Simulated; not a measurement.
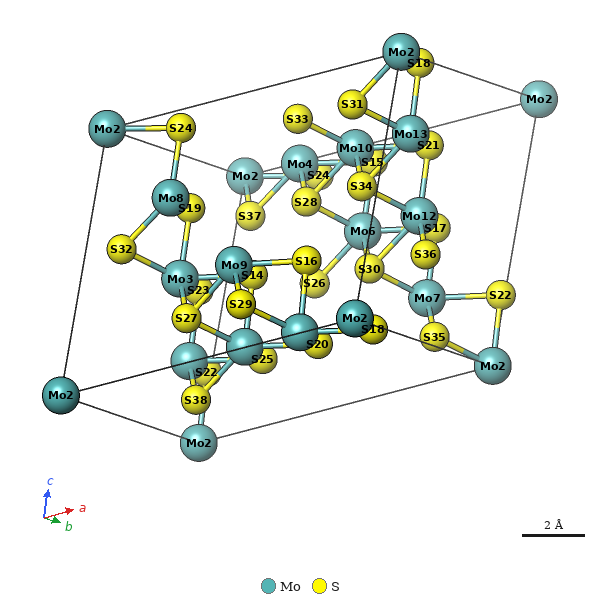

Fig. 1: The structure as given in the input (ball-and-stick view of the cell of the calculation, seen at an oblique angle; atoms are numbered from 1 in the order of the input). An atom can appear more than once, as a periodic image. Near neighbours in the periodic cell (some may lie outside the picture): Mo has 6 S at 2.40 to 2.43 Å; Mo has 5 S at 2.38 to 2.39 Å; S has 3 Mo at 2.38 to 2.43 Å.

# Two runs on Mo$_{13}$S$_{25}$

System: Mo$_{13}$S$_{25}$ (defect cell, 38 atoms in the cell, total charge +1).
Method of run A: DFT PBE, scalar-relativistic, plane waves, PAW, spin-polarised.

The structure derives from a Materials Project entry. Text and figures count atoms from 1; the logs count them from 0 in places.

## Input, run A
```yaml
crystal:
  lattice:
    - [1.5925883332, 6.4363691201, 7.4383206521]
    - [-6.3703533327, -1.8389626057, 7.4383206521]
    - [4.7777649996, -4.5974065144, 7.4383206521]
  atoms:
    - { symbol: Mo, position: [0.0769917686, 0.692376384, 0.2308379225] }
    - { symbol: Mo, position: [1.0006316185, 1.0005593246, 1.0007290593] }
    - { symbol: Mo, position: [0.1553544345, 0.3804206713, 0.4617423811] }
    - { symbol: Mo, position: [0.3078962272, 0.7707390499, 0.9188822098] }
    - { symbol: Mo, position: [0.3851747093, 0.4622675209, 0.1544777723] }
    - { symbol: Mo, position: [0.53497057, 0.8462632377, 0.6124907144], spin: 1.0 }
    - { symbol: Mo, position: [0.765036056, 0.9232808426, 0.3092005884] }
    - { symbol: Mo, position: [0.2308786223, 0.074029176, 0.6888167239], spin: 1.0 }
    - { symbol: Mo, position: [0.4586445606, 0.1503551854, 0.3847247762], spin: 1.0 }
    - { symbol: Mo, position: [0.6164277152, 0.5403744673, 0.8467526127] }
    - { symbol: Mo, position: [0.6929064589, 0.2318123306, 0.0788360058] }
    - { symbol: Mo, position: [0.8468829055, 0.6160162338, 0.5390208631] }
    - { symbol: Mo, position: [0.924989852, 0.3082910743, 0.770273869] }
    - { symbol: S, position: [0.403983188, 0.3961724659, 0.4067697971] }
    - { symbol: S, position: [0.5544520344, 0.7945972521, 0.858589496] }
    - { symbol: S, position: [0.7047433422, 0.1698366498, 0.3330587906] }
    - { symbol: S, position: [0.7807878505, 0.8683082586, 0.5578293418] }
    - { symbol: S, position: [0.9426707134, 0.2492682687, 0.0204243121] }
    - { symbol: S, position: [0.1792126368, 0.3201279576, 0.7082981882] }
    - { symbol: S, position: [0.6338836533, 0.4819627737, 0.0965168672] }
    - { symbol: S, position: [0.8665781583, 0.5580553288, 0.7877298072] }
    - { symbol: S, position: [0.0163378404, 0.9414751899, 0.2513430679] }
    - { symbol: S, position: [0.097496914, 0.6317224558, 0.4799367284] }
    - { symbol: S, position: [0.2529236432, 0.0193678033, 0.9346340043] }
    - { symbol: S, position: [0.3260905745, 0.7128815294, 0.1701839943] }
    - { symbol: S, position: [0.3391686073, 0.9545532227, 0.4930147611] }
    - { symbol: S, position: [0.264762524, 0.2616730172, 0.2607079195] }
    - { symbol: S, position: [0.4190893749, 0.6464605847, 0.722035735] }
    - { symbol: S, position: [0.5681895811, 0.0344739903, 0.1849221232] }
    - { symbol: S, position: [0.6462884019, 0.7222463811, 0.4186086779] }
    - { symbol: S, position: [0.8021921326, 0.1113175641, 0.8803357885] }
    - { symbol: S, position: [0.0310759694, 0.1835741965, 0.5729355288] }
    - { symbol: S, position: [0.4959329487, 0.34187425, 0.9560382864] }
    - { symbol: S, position: [0.7264896347, 0.417576748, 0.6497791025] }
    - { symbol: S, position: [0.8784204962, 0.8028319399, 0.1099380635] }
    - { symbol: S, position: [0.9560919097, 0.4938051116, 0.3412934783] }
    - { symbol: S, position: [0.1068617657, 0.8801471394, 0.8001345557] }
    - { symbol: S, position: [0.1874473245, 0.571476525, 0.0322666501] }
  host:
    lattice:
      - [1.5925883332, 0.9194813029, 7.4383206521]
      - [-1.5925883332, 0.9194813029, 7.4383206521]
      - [0.0, -1.8389626057, 7.4383206521]
    atoms:
      - { symbol: Mo, position: [0.9997777381, 0.9997777381, 0.9997777381] }
      - { symbol: S, position: [0.4031332036, 0.4031332036, 0.4031332036] }
      - { symbol: S, position: [0.2630900582, 0.2630900582, 0.2630900582] }
total_charge: 1
basis:
  ecutwfc: 420
  xc_grid: 2
kpoints:
  mp_grid: { grid: [2, 2, 2], shift: [0.5, 0.5, 0.5] }
hamiltonian:
  xc: pbe
scf:
  occupations: { method: gaussian, width: 0.01 }
output:
  forces: true
  stress: false
  eigenvalues: true
  populations: true
  charged_corrections:
    defect_position: [0.48005628, 0.0954409, 0.63390243]
    epsilon: [[12.8691, 0.0, 0.0], [0.0, 12.8691, 0.0], [0.0, 0.0, 3.2679]]
  write_density: true
  write_potential: true
  elf: true
  volumetric_format: npy
magnetization:
  spin_polarized: true
relax:
  adjacent_minimum: "off"
  f_tol: 0.025
  max_steps: 45
```

Command:
```bash
dft run input.yaml --threads 4 --pin off --max-ram 10240MiB --backend cpu --events-out ev --progress --plain --runs-dir out
```

Hardware: 4 threads of Intel Xeon (Granite Rapids), 32 GiB of memory available, shared host.

## Output, shortened to warnings, some set-up lines, iterations and results (run A)
```
Basis set: ecut = 420 eV, 16615 PW (Γ), exchange–correlation on 144×144×144 points (8 copies of the dense FFT grid, shifted against one another)
Symmetry: 3 space group operations
k-points: 2 of 8 (time reversal used)
Initial density: superposition of atomic densities (chi_scale 0.1, normalization cell)
[...]
SCF iter   1: F=—  HF=-87034.381751 eV  |F-HF|=—  |Δ(HF+E_count)|=         —  Δρ=3.80e-2 (↑3.80e-2 ↓3.54e-2)  dr2=6.52e1  dr2_m=2.06e-1  M=0.526 μB ∫|m|=2.261 μB  β_m=0.30  …
SCF iter   2: F=—  HF=-87022.567120 eV  |F-HF|=—  |Δ(HF+E_count)|=    1.18e1  Δρ=1.89e-2 (↑1.89e-2 ↓1.71e-2)  dr2=1.38e1  dr2_m=1.07e-1  M=1.000 μB ∫|m|=2.102 μB  β_m=0.39  …
SCF iter   3: F=—  HF=-87019.657020 eV  |F-HF|=—  |Δ(HF+E_count)|=    2.91e0  Δρ=9.02e-3 (↑9.02e-3 ↓8.84e-3)  dr2=3.63e0  dr2_m=4.83e-2  M=0.949 μB ∫|m|=1.801 μB  β_m=0.57  …
SCF iter   4: F=—  HF=-87019.070742 eV  |F-HF|=—  |Δ(HF+E_count)|=   5.86e-1  Δρ=3.30e-3 (↑3.30e-3 ↓3.12e-3)  dr2=4.54e-1  dr2_m=1.81e-2  M=0.559 μB ∫|m|=1.310 μB  β_m=0.68  …
SCF iter   5: F=—  HF=-87019.066813 eV  |F-HF|=—  |Δ(HF+E_count)|=   3.93e-3  Δρ=1.76e-3 (↑1.76e-3 ↓1.63e-3)  dr2=2.22e-1  dr2_m=4.66e-3  M=0.500 μB ∫|m|=0.960 μB  β_m=0.70  …
[... 15 lines ...]
SCF iter   5: F=—  HF=-87019.085994 eV  |F-HF|=—  |Δ(HF+E_count)|=   1.10e-8  Δρ=8.23e-7 (↑5.49e-7 ↓8.23e-7)  dr2=4.15e-8  dr2_m=5.02e-10  M=0.500 μB ∫|m|=0.615 μB  β_m=0.83  …
SCF iter   6: F=—  HF=-87019.085994 eV  |F-HF|=—  |Δ(HF+E_count)|=   2.16e-8  Δρ=1.21e-6 (↑8.81e-7 ↓1.21e-6)  dr2=1.44e-7  dr2_m=4.38e-10  M=0.500 μB ∫|m|=0.615 μB  β_m=0.86  …
SCF iter   7: F=-87019.085994 eV  HF=-87019.085994 eV  |F-HF|=4.01e-8  |Δ(HF+E_count)|=   7.35e-9  Δρ=6.72e-7 (↑5.23e-7 ↓6.72e-7)  dr2=4.36e-8  dr2_m=9.50e-11  M=0.500 μB …
SCF 2 converged in 7 iterations: F = -87019.085994 eV  dr2 = 4.36e-8
relax step   2: F+E_penalty+E_count = -87019.08599368 eV  Δ(F+E_penalty+E_count) = -9.380e-7 eV  max|allowed force component| = 4.592e-3 eV/Å  Δτ_max = 0.0000 Å  (7 SCF …
SCF converged after 7 iterations
Magnetization: 0.5000 μB (165.7500 up, 165.2500 down)
Absolute magnetization: 0.6161 μB (∫|ρ↑−ρ↓|, with the PAW one-centre terms)
Spin contamination: 0.0206 ħ² per cell (⟨S²⟩ above its minimum at these occupations)
Per-site moments (μB) at R_I (Å): [(-0.000800920356530661, 0.994985034453658), (0.012277848659775058, 0.9936908050619888), (-0.0071741249510786295, 0.9895211294390307), (-0.007174124951078479, 0.989521129439031), (0.01227784865977508, 0.993690805061989), (0.0433269514997741, 0.9823722525244388), …
Free energy (F): -87019.085994 eV
Harris-Foulkes:  -87019.085994 eV  (|F-HF|=4.01e-8)
Internal energy: -87019.084065 eV  (E = F + TS)
E sigma→0 (E₀):  -87019.085030 eV
Entropy (-TS):   -0.001928 eV (-0.051 meV/atom)
Fermi energy:    7.082945 eV
--- Per-component energies (eV) ---
  E_band       = -3111.146022
  E_kinetic    = 8382.830246
  E_local      = -38266.204559  (includes V_loc(G=0)·N_el)
  E_nonlocal   = 2557.731916
  E_hartree    = 15675.402667
  E_xc         = -4803.064815
  E_vxc        = -5150.136654  (∫ρ·V_xc dr)
  E_paw        = -56617.561209  (= ΣΔE_a)
  E_vpaw       = -1986.158058  (= ΣTr[D̂ρ^β])
  E_aug_tail   = 0.000555  (compensation charges beyond the density's cutoff)
  E_ewald      = -13948.218868
  E_smearing   = -0.001928  (= −TS)
[...]
```

For run B the input was changed thus:
```diff
-    - { symbol: Mo, position: [0.53497057, 0.8462632377, 0.6124907144], spin: 1.0 }
+    - { symbol: Mo, position: [0.53497057, 0.8462632377, 0.6124907144] }
-    - { symbol: Mo, position: [0.2308786223, 0.074029176, 0.6888167239], spin: 1.0 }
-    - { symbol: Mo, position: [0.4586445606, 0.1503551854, 0.3847247762], spin: 1.0 }
+    - { symbol: Mo, position: [0.2308786223, 0.074029176, 0.6888167239] }
+    - { symbol: Mo, position: [0.4586445606, 0.1503551854, 0.3847247762] }
-total_charge: 1
+total_charge: 2
-  populations: true
-magnetization:
-  spin_polarized: true
```

Predict how the results change.

The total energies belong to different systems, so their difference says nothing on which is more stable or more accurate. A gap of 0.05 eV opens on the mesh, where run A has none. A charged cell is computed with a uniform neutralising background, so its energy and pressure depend on the cell and aren't those of a real crystal. The SCF takes 36 iterations over all geometry steps against 21. The two runs start from different initial densities, which also moves the count.

## Output, shortened to warnings, some set-up lines, iterations and results (run B)
```
Basis set: ecut = 420 eV, 16615 PW (Γ), exchange–correlation on 144×144×144 points (8 copies of the dense FFT grid, shifted against one another)
Symmetry: 3 space group operations
k-points: 2 of 8 (time reversal used)
Initial density: superposition of atomic densities (neutral atoms scaled as one to the charged cell's electrons: chi_scale 0, normalization atom), corrected by the library's trained network
[...]
SCF iter   1: F=—  HF=-87028.358448 eV  |F-HF|=—  |Δ(HF+E_count)|=         —  Δρ=2.55e-2  dr2=1.78e1  ethr=1.77e-3  ⟨swp⟩=7.0  Hψ=1642  notcnv=0  defer=11
SCF iter   2: F=—  HF=-87026.630358 eV  |F-HF|=—  |Δ(HF+E_count)|=    1.73e0  Δρ=1.51e-2  dr2=4.25e0  ethr=1.77e-3  ⟨swp⟩=3.0  Hψ=651  notcnv=0  defer=67
SCF iter   3: F=—  HF=-87026.169391 eV  |F-HF|=—  |Δ(HF+E_count)|=   4.61e-1  Δρ=5.61e-3  dr2=1.08e0  ethr=1.29e-3  ⟨swp⟩=2.5  Hψ=517  notcnv=0  defer=67
SCF iter   4: F=—  HF=-87026.105924 eV  |F-HF|=—  |Δ(HF+E_count)|=   6.35e-2  Δρ=3.80e-3  dr2=5.32e-1  ethr=3.27e-4  ⟨swp⟩=2.0  Hψ=461  notcnv=0  defer=67
SCF iter   5: F=—  HF=-87026.064087 eV  |F-HF|=—  |Δ(HF+E_count)|=   4.18e-2  Δρ=1.92e-3  dr2=1.51e-1  ethr=1.61e-4  ⟨swp⟩=1.0  Hψ=403  notcnv=0  defer=67
[... 34 lines ...]
SCF iter   3: F=—  HF=-87026.053056 eV  |F-HF|=—  |Δ(HF+E_count)|=   1.81e-8  Δρ=1.94e-6  dr2=1.32e-7  ethr=1.23e-10  ⟨swp⟩=2.0  Hψ=454  notcnv=0
SCF iter   4: F=—  HF=-87026.053056 eV  |F-HF|=—  |Δ(HF+E_count)|=   2.08e-8  Δρ=3.03e-6  dr2=3.18e-7  ethr=3.03e-11  ⟨swp⟩=8.5  Hψ=2442  notcnv=0  recentre
SCF iter   5: F=-87026.053056 eV  HF=-87026.053056 eV  |F-HF|=1.42e-8  |Δ(HF+E_count)|=   9.14e-9  Δρ=7.96e-7  dr2=2.07e-8  ethr=3.03e-11  ⟨swp⟩=7.0  Hψ=2572  notcnv=0
SCF 4 converged in 5 iterations: F = -87026.053056 eV  dr2 = 2.07e-8
relax step   4: F+E_penalty+E_count = -87026.05305629 eV  Δ(F+E_penalty+E_count) = -3.058e-7 eV  max|allowed force component| = 1.832e-2 eV/Å  Δτ_max = 0.0000 Å  (5 SCF …
SCF converged after 5 iterations
Free energy (F): -87026.053056 eV
Harris-Foulkes:  -87026.053056 eV  (|F-HF|=1.42e-8)
Internal energy: -87026.053013 eV  (E = F + TS)
E sigma→0 (E₀):  -87026.053035 eV
Entropy (-TS):   -0.000043 eV (-0.001 meV/atom)
Fermi energy:    6.936687 eV
--- Per-component energies (eV) ---
  E_band       = -3136.234609
  E_kinetic    = 8366.363048
  E_local      = -38319.970911  (includes V_loc(G=0)·N_el)
  E_nonlocal   = 2554.932609
  E_hartree    = 15691.770212
  E_xc         = -4792.686273
  E_vxc        = -5136.592721  (∫ρ·V_xc dr)
  E_paw        = -56616.105285  (= ΣΔE_a)
  E_vpaw       = -1984.497031  (= ΣTr[D̂ρ^β])
  E_aug_tail   = 0.000549  (compensation charges beyond the density's cutoff)
  E_ewald      = -13910.356963
  E_smearing   = -0.000043  (= −TS)
  E_closure    = -0.000000  (closes the sum)
  E_deformation_potential = 27.398442  (in the stress; not in F)
  Σ components = -87026.053056   (vs F -87026.053056, Δ=0.00e0)
--- Forces (eV/Å), atoms counted from 1 ---
  atom   1  Mo    -0.00000000    -0.00000000    -0.00255683
  atom   2  Mo     0.00041633     0.00383843     0.00314948
  atom   3  Mo    -0.00257975     0.00121425    -0.00090624
  atom   4  Mo     0.00023831    -0.00284125    -0.00090624
  atom   5  Mo     0.00311601    -0.00227977     0.00314948
  atom   6  Mo     0.00343430     0.00393883     0.01831549
  atom   7  Mo     0.00234144     0.00162701    -0.00090624
  atom   8  Mo     0.00169398    -0.00494361     0.01831549
  atom   9  Mo    -0.00512828     0.00100478     0.01831549
  atom  10  Mo     0.00341954    -0.00041273     0.00830319
  atom  11  Mo    -0.00135234     0.00316778     0.00830319
  atom  12  Mo    -0.00353234    -0.00155866     0.00314948
  atom  13  Mo    -0.00206721    -0.00275505     0.00830319
  atom  14  S     -0.00040676     0.00047451    -0.00289681
  atom  15  S     -0.00626317    -0.00382917    -0.00589699
  atom  16  S      0.00644774    -0.00350948    -0.00589699
  atom  17  S      0.00061432     0.00011501    -0.00289681
  atom  18  S      0.00372901    -0.00252587    -0.00195813
  atom  19  S     -0.00018457     0.00733865    -0.00589699
  atom  20  S     -0.00405197    -0.00196649    -0.00195813
  atom  21  S      0.00032296     0.00449235    -0.00195813
  atom  22  S      0.00067902     0.00543440     0.00441755
  atom  23  S     -0.00504584    -0.00212915     0.00441755
  atom  24  S     -0.00020756    -0.00058952    -0.00289681
  atom  25  S      0.00436682    -0.00330525     0.00441755
  atom  26  S     -0.00000000    -0.00000000    -0.01150400
  atom  27  S     -0.00063325    -0.00185292    -0.00709125
  atom  28  S     -0.00477996    -0.00309160    -0.00571191
[...]
```

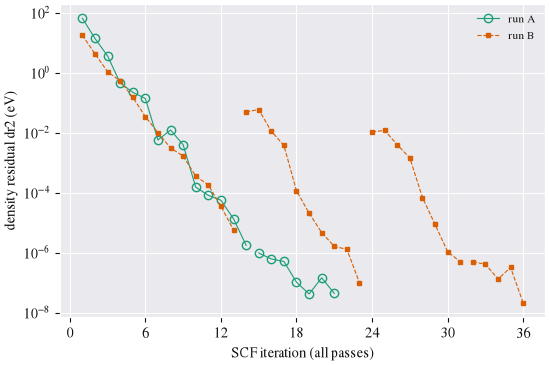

Fig. 2: Convergence of the two runs: density residual dr2 against the SCF iteration. A break in a curve parts two SCF passes. Run A takes 21 iterations in all, and run B takes 36.

## The two runs side by side

| quantity | run A | run B |
| --- | --- | --- |
| outcome | converged | converged |
| free energy per atom (eV) | −2289.9759 | −2290.1593 |
| gap on the mesh (eV) | 0.00 | 0.05 |
| net moment of the cell (μB) | 0.50 | – |
| absolute moment of the cell (μB) | 0.62 | – |
| largest force (eV/Å) | 0.005 | 0.019 |
| SCF iterations | 21 | 36 |
| irreducible k-points | 2 | 2 |
| wall time (shared host) | 54 s | 41 s |

For both runs: The cell is charged and computed with a neutralising background, so its energy and pressure depend on the cell and aren't those of a real crystal.
